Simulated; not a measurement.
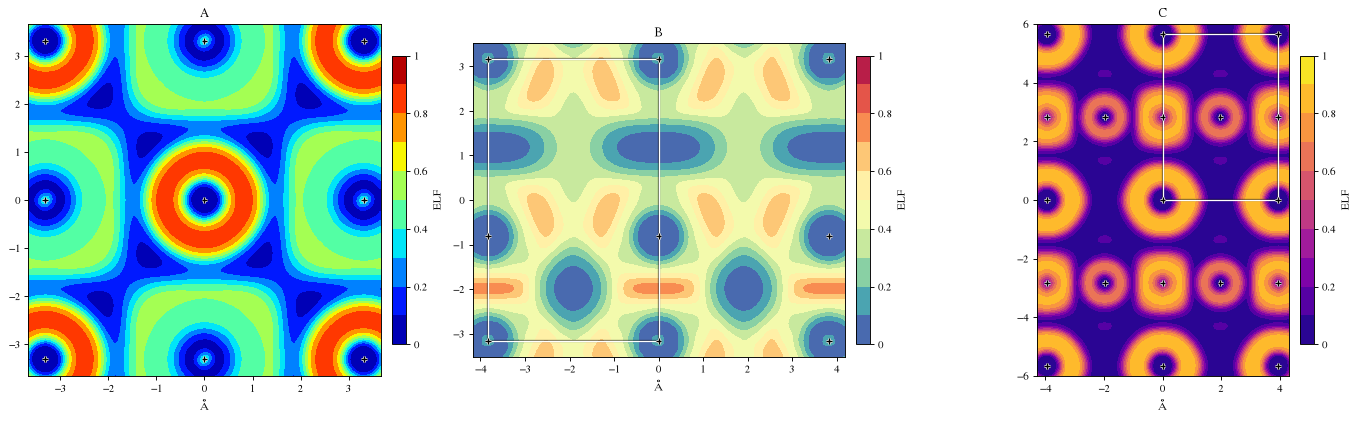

The electron localisation function of 3 systems, each on a plane through atoms (crosses mark nuclei in the plane).

Method: DFT PBEsol, scalar-relativistic, plane waves, PAW.

System 1: LaBi, the (010) plane of the conventional cell. Space group Fm-3m; changed on purpose from its base cell (volume × 1.03).

System 2: Ge, the (010) plane of the conventional cell. Space group P6₃/mmc; a structure from a database of computed crystals, not necessarily the ambient phase; changed on purpose from its base cell (volume × 0.88, shape and atoms relaxed); computed pressure about 12 GPa in this cell.

```
CELL_PARAMETERS angstrom
3.82584 0.00000 0.00000
-1.91292 3.31328 0.00000
0.00000 0.00000 6.33570
ATOMIC_POSITIONS crystal
Ge 0.66667 0.33333 0.06348
Ge 0.33333 0.66667 0.56348
Ge 0.66667 0.33333 0.43652
Ge 0.33333 0.66667 0.93652
```

System 3: BaTiO3, the (001) plane of the conventional cell. Space group Amm2; computed without spin polarisation.

Match each panel to its system.

Panel A is system 1, LaBi: the plane holds La and Bi. La–Bi (3.31 Å): the ELF peaks at about 0.50 in the valence shell of Bi, 1.3 Å from its nucleus, and drops to about 0.20 between the two atoms; no localised pair shows between them. Panel B is system 2, Ge: the plane holds Ge. Ge–Ge (2.36 Å): the ELF peaks at about 0.75 between the atoms. Panel C is system 3, BaTiO3: the plane holds Ba, Ti and O. Ti–O (1.98 Å): the ELF peaks at about 0.85 in the valence shell of O, 0.6 Å from its nucleus, and is about 0.20 at the midpoint: no shared electron pair shows on this line.

Wall times: PBEsol single point (2 atoms), 2.7 s on one thread of AMD EPYC 9R45 (Zen 5); PBEsol fixed-volume relaxation (4 atoms), 13 s on one thread of AMD EPYC 9R45 (Zen 5); PBEsol cell relaxation (5 atoms), 39 s on 4 threads of Intel Xeon 6975P-C (Granite Rapids). Launch command of the longest: `dft run input.yaml --threads 4 --pin off --max-ram 10240MiB --backend cpu --events-out ev --progress --plain --runs-dir out`. This isn't a like-for-like benchmark. The hosts were shared, so the times are rough. The program was a development build.
